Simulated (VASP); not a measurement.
# BaTe (Fm-3m) in VASP: settings compared, part 2 of 2

VASP 6.6.1. The steps go on from the part before.

**4. Band structure, LDA**

The input, INCAR:

```
SYSTEM = BaTe
PREC = Accurate
ENCUT = 520
EDIFF = 1E-6
ISMEAR = 0
SIGMA = 0.02
LREAL = .FALSE.
LASPH = .TRUE.
NELM = 80
ALGO = Normal
ISIF = 2
LWAVE = .FALSE.
LCHARG = .FALSE.
NBANDS = 15
```

The input, KPOINTS:

```
Automatic mesh
0
G
  6 6 6
  0 0 0
```

The input, POSCAR:

```
BaTe
1.0
    0.0000000000      3.4100000000      3.4100000000
    3.4100000000      0.0000000000      3.4100000000
    3.4100000000      3.4100000000      0.0000000000
Ba Te
1 1
Direct
    0.0000000000      0.0000000000      0.0000000000
    0.5000000000      0.5000000000      0.5000000000
```

The input, KPOINTS_OPT:

```
path GXWKGLUWLK,UX
10
line-mode
reciprocal
 0.0000000000  0.0000000000  0.0000000000  G
 0.5000000000  0.0000000000  0.5000000000  X

 0.5000000000  0.0000000000  0.5000000000  X
 0.5000000000  0.2500000000  0.7500000000  W

 0.5000000000  0.2500000000  0.7500000000  W
 0.3750000000  0.3750000000  0.7500000000  K

 0.3750000000  0.3750000000  0.7500000000  K
 0.0000000000  0.0000000000  0.0000000000  G

 0.0000000000  0.0000000000  0.0000000000  G
 0.5000000000  0.5000000000  0.5000000000  L

 0.5000000000  0.5000000000  0.5000000000  L
 0.6250000000  0.2500000000  0.6250000000  U

 0.6250000000  0.2500000000  0.6250000000  U
 0.5000000000  0.2500000000  0.7500000000  W

 0.5000000000  0.2500000000  0.7500000000  W
 0.5000000000  0.5000000000  0.5000000000  L

 0.5000000000  0.5000000000  0.5000000000  L
 0.3750000000  0.3750000000  0.7500000000  K

 0.6250000000  0.2500000000  0.6250000000  U
 0.5000000000  0.0000000000  0.5000000000  X
```

Potentials or basis: VASP PAW LDA potentials, release 64 (Ba_sv, Te).

On the command line:

```sh
$ cat potpaw_LDA.64/Ba_sv/POTCAR potpaw_LDA.64/Te/POTCAR > POTCAR
$ mpirun -np 1 vasp_std > vasp.out
```

It took 29 s on 1 thread of Intel Xeon 6975P-C (Granite Rapids), shared host; peak memory 0.19 GiB.

The run converged. Its results:

```
Free energy             : -9.6011 eV
Pressure                : 1.3 GPa
Band gap on the k mesh  : 1.21 eV, indirect (least direct gap 1.59 eV)
Band gap along the path : 1.20 eV, indirect (least direct gap 1.59 eV)
```

Levels at the corners of the path, in eV from the valence-band top:
```
point  band 4  band 5  band 6  band 7  band 8  band 9  band 10  band 11  band 12  band 13
    Γ  -11.96   -9.79    0.00    0.00    0.00    2.75     2.75     2.75     3.01     3.50
    X  -12.08   -9.56   -1.16   -0.38   -0.38    1.20     4.50     4.81     5.88     5.90
    X  -12.08   -9.56   -1.16   -0.38   -0.38    1.20     4.50     4.81     5.88     5.90
    W  -12.17   -9.25   -1.46   -1.00   -1.00    3.42     3.42     4.95     5.37     5.91
    W  -12.17   -9.25   -1.46   -1.00   -1.00    3.42     3.42     4.95     5.37     5.91
    K  -12.04   -9.27   -1.41   -1.11   -0.87    2.38     5.07     5.23     5.38     5.82
    K  -12.04   -9.27   -1.41   -1.11   -0.87    2.38     5.07     5.23     5.38     5.82
    Γ  -11.96   -9.79    0.00    0.00    0.00    2.75     2.75     2.75     3.01     3.50
    Γ  -11.96   -9.79    0.00    0.00    0.00    2.75     2.75     2.75     3.01     3.50
    L  -11.97   -8.78   -2.52   -1.32   -1.32    4.18     4.82     4.93     4.93     7.06
    L  -11.97   -8.78   -2.52   -1.32   -1.32    4.18     4.82     4.93     4.93     7.06
    U  -12.04   -9.27   -1.41   -1.11   -0.87    2.38     5.07     5.23     5.38     5.82
    U  -12.04   -9.27   -1.41   -1.11   -0.87    2.38     5.07     5.23     5.38     5.82
    W  -12.17   -9.25   -1.46   -1.00   -1.00    3.42     3.42     4.95     5.37     5.91
    W  -12.17   -9.25   -1.46   -1.00   -1.00    3.42     3.42     4.95     5.37     5.91
    L  -11.97   -8.78   -2.52   -1.32   -1.32    4.18     4.82     4.93     4.93     7.06
    L  -11.97   -8.78   -2.52   -1.32   -1.32    4.18     4.82     4.93     4.93     7.06
    K  -12.04   -9.27   -1.41   -1.11   -0.87    2.38     5.07     5.23     5.38     5.82
    U  -12.04   -9.27   -1.41   -1.11   -0.87    2.38     5.07     5.23     5.38     5.82
    X  -12.08   -9.56   -1.16   -0.38   -0.38    1.20     4.50     4.81     5.88     5.90
```

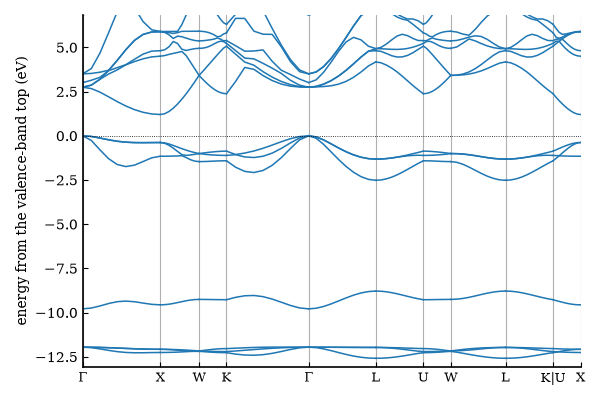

Bands along the path. Deeper bands lie below the picture.

Caveat: spin-orbit coupling is left out, which moves the levels of the heavy elements.

**5. Band structure, PBE**

INCAR: that of step 4 with these lines changed.

```diff
@@ -2,3 +2,3 @@
 PREC = Accurate
-ENCUT = 520
+ENCUT = 250
 EDIFF = 1E-6
@@ -13,2 +13,3 @@
 LCHARG = .FALSE.
+GGA = PE
 NBANDS = 15
```

The input, KPOINTS:

```
Automatic mesh
0
G
  4 4 4
  0 0 0
```

POSCAR is that of step 4.

KPOINTS_OPT is that of step 4.

Potentials or basis: VASP PAW PBE potentials, release 64 (Ba_sv, Te).

On the command line:

```sh
$ cat potpaw_PBE.64/Ba_sv/POTCAR potpaw_PBE.64/Te/POTCAR > POTCAR
$ mpirun -np 1 vasp_std > vasp.out
```

Run time: 14 s. Hardware: 1 thread of Intel Xeon 6975P-C (Granite Rapids), shared host; peak memory 0.14 GiB.

The run converged. Its results:

| Property | Result |
| --- | --- |
| Free energy | -8.5008 eV |
| Pressure | 4.3 GPa |
| Band gap on the k mesh | 1.32 eV, indirect (least direct gap 1.70 eV) |
| Band gap along the path | 1.32 eV, indirect (least direct gap 1.70 eV) |

Levels at the corners of the path, in eV from the valence-band top:
```
point  band 4  band 5  band 6  band 7  band 8  band 9  band 10  band 11  band 12  band 13
    Γ  -12.02   -9.72    0.00    0.00    0.00    2.85     2.85     2.85     3.22     3.56
    X  -12.13   -9.50   -1.15   -0.38   -0.38    1.32     4.54     4.99     5.95     5.99
    X  -12.13   -9.50   -1.15   -0.38   -0.38    1.32     4.54     4.99     5.95     5.99
    W  -12.22   -9.20   -1.44   -0.99   -0.99    3.52     3.52     5.05     5.44     6.01
    W  -12.22   -9.20   -1.44   -0.99   -0.99    3.52     3.52     5.05     5.44     6.01
    K  -12.09   -9.22   -1.39   -1.10   -0.86    2.49     5.17     5.33     5.47     5.86
    K  -12.09   -9.22   -1.39   -1.10   -0.86    2.49     5.17     5.33     5.47     5.86
    Γ  -12.02   -9.72    0.00    0.00    0.00    2.85     2.85     2.85     3.22     3.56
    Γ  -12.02   -9.72    0.00    0.00    0.00    2.85     2.85     2.85     3.22     3.56
    L  -12.03   -8.74   -2.47   -1.30   -1.30    4.29     4.93     5.03     5.03     7.13
    L  -12.03   -8.74   -2.47   -1.30   -1.30    4.29     4.93     5.03     5.03     7.13
    U  -12.09   -9.22   -1.39   -1.10   -0.86    2.49     5.17     5.33     5.47     5.86
    U  -12.09   -9.22   -1.39   -1.10   -0.86    2.49     5.17     5.33     5.47     5.86
    W  -12.22   -9.20   -1.44   -0.99   -0.99    3.52     3.52     5.05     5.44     6.01
    W  -12.22   -9.20   -1.44   -0.99   -0.99    3.52     3.52     5.05     5.44     6.01
    L  -12.03   -8.74   -2.47   -1.30   -1.30    4.29     4.93     5.03     5.03     7.13
    L  -12.03   -8.74   -2.47   -1.30   -1.30    4.29     4.93     5.03     5.03     7.13
    K  -12.09   -9.22   -1.39   -1.10   -0.86    2.49     5.17     5.33     5.47     5.86
    U  -12.09   -9.22   -1.39   -1.10   -0.86    2.49     5.17     5.33     5.47     5.86
    X  -12.13   -9.50   -1.15   -0.38   -0.38    1.32     4.54     4.99     5.95     5.99
```

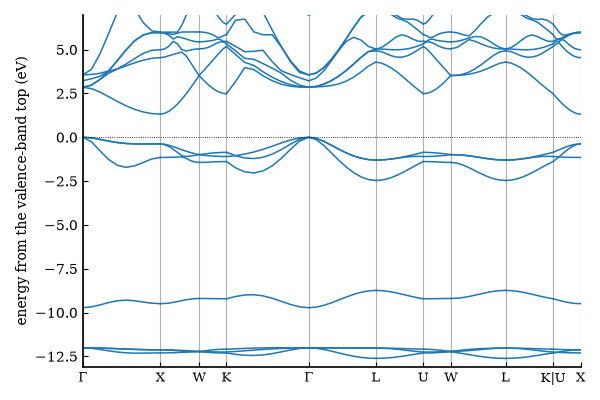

Bands along the path. Deeper bands lie below the picture.

Caveat: spin-orbit coupling is left out, which moves the levels of the heavy elements. A hybrid or GW would open this gap; PBE tends to underestimate it.

**6. Summary**

```tsv
task	level	potentials or basis	k mesh	cutoff (eV)	smearing	GW scheme	GW iterations	cutoff of the response function	frequency points	empty bands	gap on the mesh (eV)	pressure (GPa)
G0W0 quasiparticle levels	PBE	VASP PAW PBE potentials, release 64 (Ba_sv_GW, Te_GW)	4 × 4 × 4	450	gaussian 0.01 eV	G0W0	1	140	50	298	-	-
band structure	PBE	VASP PAW PBE potentials, release 64 (Ba_sv, Te)	6 × 6 × 6	520	gaussian 0.02 eV	-	-	-	-	-	1.33	4.3
band structure	LDA	VASP PAW LDA potentials, release 64 (Ba_sv, Te)	6 × 6 × 6	520	gaussian 0.02 eV	-	-	-	-	-	1.21	1.3
band structure	PBE	VASP PAW PBE potentials, release 64 (Ba_sv, Te)	4 × 4 × 4	250	gaussian 0.02 eV	-	-	-	-	-	1.32	4.3
```

Alike in all rows: no spin polarisation; cell as given.

Caveats: spin-orbit coupling is left out, which moves the levels of the heavy elements; bands, screening cutoff and mesh are small and nothing is extrapolated, so the quasiparticle values aren't converged (some runs).

Total energies depend on the potentials used, so only differences within one code and one set of settings carry meaning.
